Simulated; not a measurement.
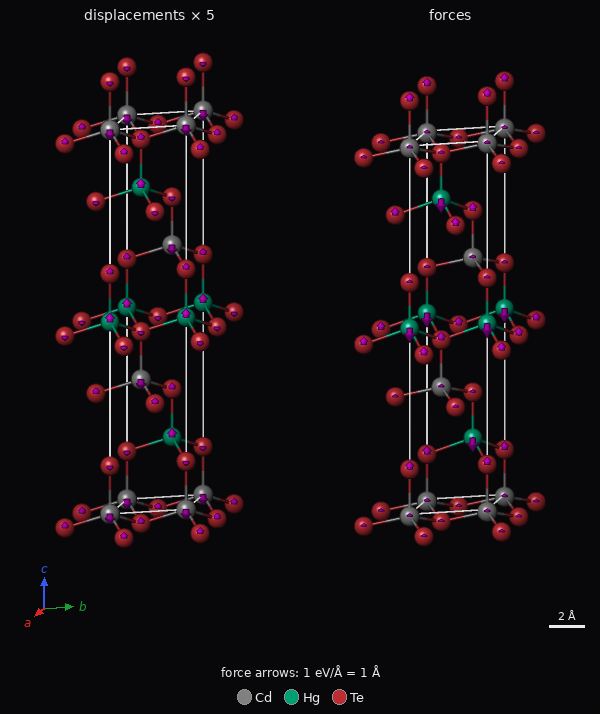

Left: a symmetric starting cell of CdHgTe$_{2}$, with purple arrows for the displacements applied to it (without the part that the change of the cell carries along). Right: the displaced structure with the computed forces. Besides, the cell is strained by −4.1 % along c and +1.9 % across it (volume −0.4 %). Style: ball-and-stick. Shown: the conventional cell (3 times the calculation's cell), slightly off an axis. Lengths and directions refer to the drawn axes.

Theory: DFT PBEsol, scalar-relativistic, plane waves, PAW. Settings: plane-wave cutoff 420 eV; k-point mesh 12 × 12 × 12; occupations gaussian; smearing width 0.1 eV; no spin polarisation.

> Where do the forces point?

Atoms are displaced by up to 0.13 Å (root mean square over those that move 0.10 Å) relative to the cell: Cd 0.13 Å along −c, Hg 0.11 Å along +c. No relaxation follows. The starting cell wasn't computed here and needn't be at equilibrium, so the pressure needn't be due to the change alone. The pressure is −0.9 GPa (not all of it need come from the change, since the unchanged cell can be under pressure at this level too). The principal stresses (compression positive) are 1.5 GPa along c and −2.1 GPa across it. The largest force is 0.88 eV/Å, on the Hg atom, along −c. The forces point partly back along the displacements (cosine −0.68). Among the bonded contacts that change: Hg–Te 2.848 → 2.701 to 2.940 Å, Cd–Te 2.842 → 2.795 to 2.821 Å. The space group stays R3m (No. 160).

Timing: the PBEsol single point behind this (4 atoms in its input) needed 95 s (wall time) on one thread (processor not recorded). The program was a development build.
